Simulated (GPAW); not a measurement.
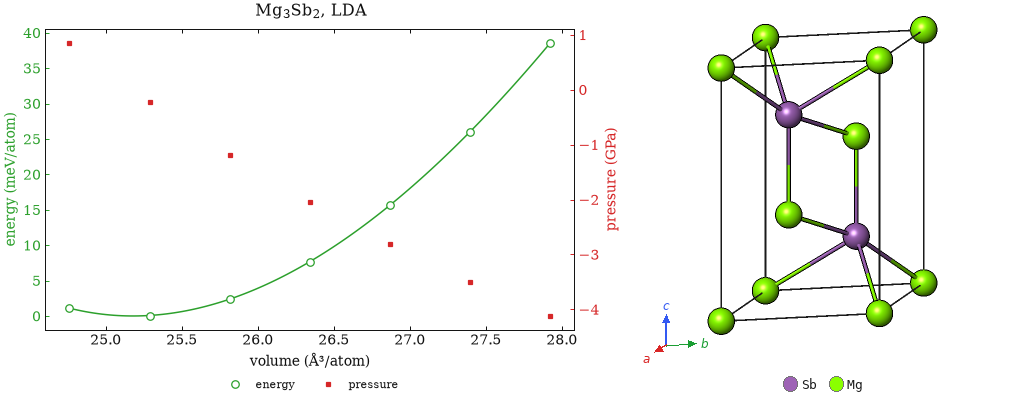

The plot gives the computed energy and pressure against volume for Mg₃Sb₂, space group P-3m1 (No. 164). The conventional cell is drawn beside the plot.

The given structure:
```xyz
5
Lattice="4.5820 0.0000 0.0000 -2.2910 3.9681 0.0000 0.0000 0.0000 7.2440" Properties=species:S:1:pos:R:3 pbc="T T T"
Sb    2.2910    1.3227    5.5417
Sb    0.0000    2.6454    1.7023
Mg    0.0000    0.0000    0.0000
Mg    2.2910    1.3227    2.6803
Mg    0.0000    2.6454    4.5637
```

Computed with GPAW 26.7.0: PAW DFT in plane waves, on a grid or in atomic orbitals, no spin polarisation; energies at scaled volumes of the given cell, shape and fractions fixed, counted from the fit's minimum, third-order Birch-Murnaghan fit. Level: LDA.

- k mesh: 5×5×3
- occupations: Fermi–Dirac
- smearing width: 0.05 eV
- potentials: GPAW PAW data sets (gpaw data 1.2.1)
- wave cutoff: 800 eV
- program settings: basis pw

> How stiff is the solid, and where is its volume at rest?

A third-order Birch–Murnaghan fit gives V0 = 25.18 Å³/atom, B0 = 49.5 GPa and B′ = 4.2.

> How does the pressure vary with volume?

It falls from 0.85 GPa at volume 24.76 Å³/atom to −4.12 GPa at 27.92 Å³/atom, and changes sign near 25.18 Å³/atom.

Note: the atomic fractions, and in a volume scan the shape, are frozen while scaling, which makes layered, chain and framework solids too stiff.

The computed values:

| volume (Å³/atom) | energy (meV/atom) | pressure (GPa) |
| --- | --- | --- |
| 24.76 | 1.10 | 0.85 |
| 25.29 | 0.07 | −0.22 |
| 25.82 | 2.38 | −1.18 |
| 26.34 | 7.67 | −2.04 |
| 26.87 | 15.65 | −2.81 |
| 27.40 | 26.02 | −3.50 |
| 27.92 | 38.55 | −4.12 |

The LDA equation of state behind this (5 atoms in its input) took 2 min (wall time) on 4 MPI ranks of Arm Neoverse V2. The host was shared with other jobs, which can slow a run.
